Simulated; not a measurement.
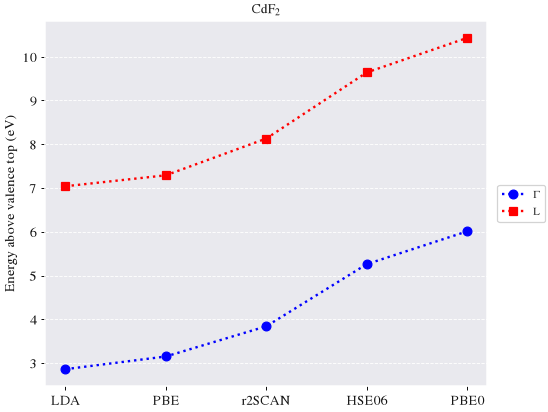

Lowest conduction level at each named k point, counted from the valence-band top at W, by several methods on one cell of fluorite-type CdF2, space group Fm-3m, 3 atoms in the primitive cell, relaxed with r2SCAN+rVV10; cubic a = 5.365 Å. All runs are without spin-orbit coupling and carry no moments. The cell is at 7 GPa in PBE.

> Does HSE06 shift these levels rigidly from PBE?

The shifts are +2.11 eV at Γ and +2.35 eV at L, and at points that aren't plotted +2.44 eV (X), +2.43 eV (K) and +2.46 eV (W): over the named points that both runs hold, a spread of 0.35 eV on a mean of 2.36 eV, so one shift describes them only roughly.

> How do the methods rank at Γ?

From low to high: LDA 2.86, PBE 3.15, r2SCAN 3.84, HSE06 5.26, PBE0 6.01 eV.

> Do the methods agree on which of these conduction levels is lowest?

Yes: all put it at Γ.

| method | program | Γ (eV) | L (eV) |
| --- | --- | --- | --- |
| LDA | unnamed code | 2.86 | 7.04 |
| PBE | unnamed code | 3.15 | 7.29 |
| r2SCAN | unnamed code | 3.84 | 8.13 |
| HSE06 | unnamed code | 5.26 | 9.64 |
| PBE0 | unnamed code | 6.01 | 10.43 |

Settings. LDA: built-in PAW set, 8×8×8 k mesh, 420 eV cutoff, fixed occupations. PBE: built-in PAW set, 8×8×8 k mesh, 420 eV cutoff, Fermi-Dirac smearing of 0.02 eV. r2SCAN: built-in PAW set, 8×8×8 k mesh, 500 eV cutoff, fixed occupations. HSE06: built-in PAW set, 6×6×6 k mesh, 420 eV cutoff, fixed occupations. PBE0: built-in PAW set, 6×6×6 k mesh, 420 eV cutoff, fixed occupations.

These are five of the 7 methods that were run on this cell. LDA, r2SCAN, HSE06 and PBE0: the PAW data sets were made with another functional. LDA, GGA and most meta-GGA functionals understate gaps.

Wall time of the runs with 3 atoms in the input: LDA single point, 1.8 s; PBE band structure, 2.5 s; r2SCAN single point, 4.4 s; HSE06 single point, 71 s; PBE0 single point, 71 s. They ran on 2 threads (processor not recorded). Launch command: `dft run input.yaml --threads 2 --pin off --max-ram 2211MiB --backend cpu --events-out ev --progress --plain --runs-dir out`. This isn't a like-for-like benchmark. The program was a development build.
